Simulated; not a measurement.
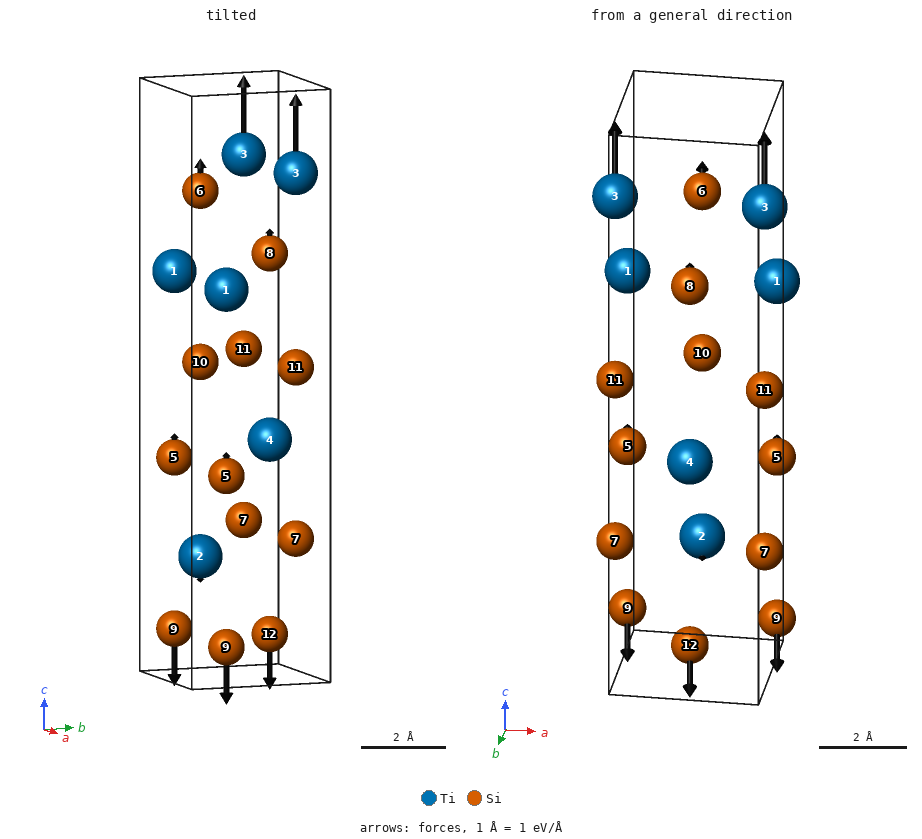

We look at a spheres-only model of the crystal slightly off an axis and from a general direction. The edges of the simulation cell are marked. The arrows are the computed forces on the atoms.

System: TiSi2. Calculation details: unnamed code, DFT PBEsol, scalar-relativistic, plane waves, PAW; wavefunction cutoff 420 eV, Brillouin-zone sampling on a 13×13×4 mesh, Gaussian smearing of 0.15 eV, no spin polarisation.

> Would an optimiser stop at this geometry?

No. The atoms still feel forces of up to about 1.4 eV/Å, far above a usual threshold of 0.01 to 0.03 eV/Å.

> Which atom carries the strongest force?

Ti3, about 1.4 eV/Å.

Its origin is a structure listed in the Materials Project. The crystal was then opened or pressed together across a cut. It was run through an electronic-structure code as a DFT input.

Timing: a run of the PBEsol single point behind this (12 atoms in its input) needed 64 s (wall time) on 2 threads of Arm Neoverse V2, with a peak memory of 1.1 GiB. The host was shared, and the program was a development build.
